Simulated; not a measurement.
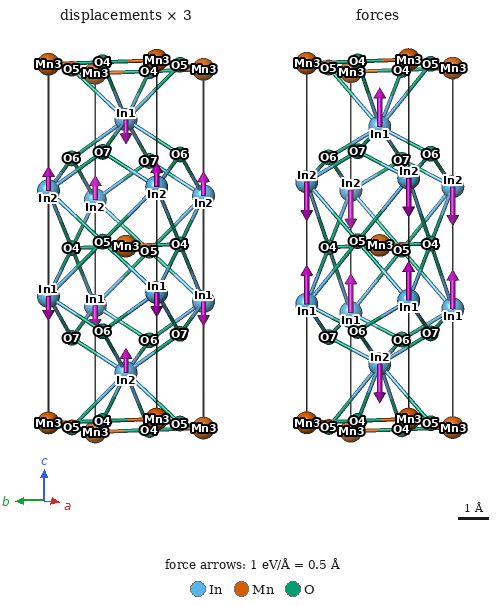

Left: a symmetric starting cell of MnIn2O4 (made from another compound by putting Mn in place of Cu), with purple arrows for the displacements applied to it (without the part that the change of the cell carries along). Right: the displaced structure with the computed forces. Besides, the cell is strained by +0.2 % along c and −5.8 % across it (volume −11.1 %). The picture is a ball-and-stick view of the conventional cell (2 times the calculation's cell), seen from a free direction. Lengths and directions refer to the drawn axes.

The calculation used DFT PBE, scalar-relativistic, plane waves, PAW. Settings: plane-wave cutoff 420 eV; k-point mesh 14 × 14 × 14; occupations gaussian; smearing width 0.1 eV; collinear spin.

Describe the distortion and the response.

The In atoms are displaced by 0.28 Å relative to the cell: In1 0.28 Å along −c. No relaxation follows. The starting cell wasn't computed here and needn't be at equilibrium, so the pressure needn't be due to the change alone. The pressure is 11.9 GPa (not all of it need come from the change, since the unchanged cell can be under pressure at this level too). The principal stresses (compression positive) are 3.3 GPa along c and 16.2 GPa across it. The largest forces, 2.7 eV/Å, act on In1 and In2; on In1 it points along +c. The forces point straight back along the displacements (cosine −1.00). Some distances before and after: In–O 2.351 → 2.111 Å, In–O 2.676 → 2.796 Å, Mn–O 1.991 → 1.875 Å. The space group stays I4/mmm (No. 139).

Timing: the PBE single point behind this (7 atoms in its input) took 2.9 min of wall time on one thread of Arm Neoverse V2, with a peak memory of 1.2 GiB. Command: `dft run input.yaml --threads 1 --pin off --max-ram 2560MiB --backend cpu --events-out ev --progress --plain --runs-dir out`. The host was shared, so the time is rough. The program was a development build.
